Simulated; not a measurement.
```
Sn Te
1.0
     6.37070    0.00000    0.00000
     0.00000    6.37070    0.00000
     0.00000    0.00000    6.37070
Sn Te
4 4
Direct
  0.50000 0.00000 0.50000
  0.00000 0.00000 0.00000
  0.00000 0.50000 0.50000
  0.50000 0.50000 0.00000
  0.00000 0.00000 0.50000
  0.50000 0.00000 0.00000
  0.50000 0.50000 0.50000
  0.00000 0.50000 0.00000
```

Space group Fm-3m.

Method: DFT, r2SCAN, PAW with the program's default frozen-core files, scalar-relativistic; relaxation of cell and atoms.

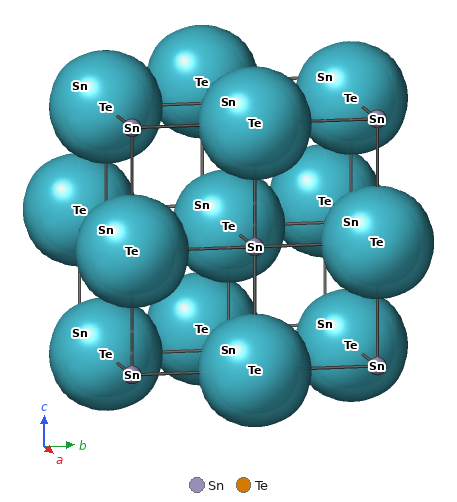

SnTe. Isosurface of the electron localisation function at 0.6 (cyan), seen slightly off an axis. Only the valence region is drawn (cores and ρ < 0.01 e/Å³ removed). Sticks mark near contacts.

> Identify the bonds, lone pairs and shells in this picture.

At this value the surface marks out four regions wrapped around Te (the valence shell of each), counted in one cell of 8 atoms. Regions shared between cells count once.

Values along some short contacts:
Sn–Te (3.19 Å): the ELF peaks at about 0.65 in the valence shell of Te, 1.3 Å from its nucleus, and drops to about 0.30 between the two atoms.

Run time: a run of the r2SCAN relaxation behind this (2 atoms in its input) took 23 s (wall time) on one thread of Intel Xeon Platinum 8488C (Sapphire Rapids), with a peak memory of 0.66 GiB. The host was shared with other jobs. The program was a development build.
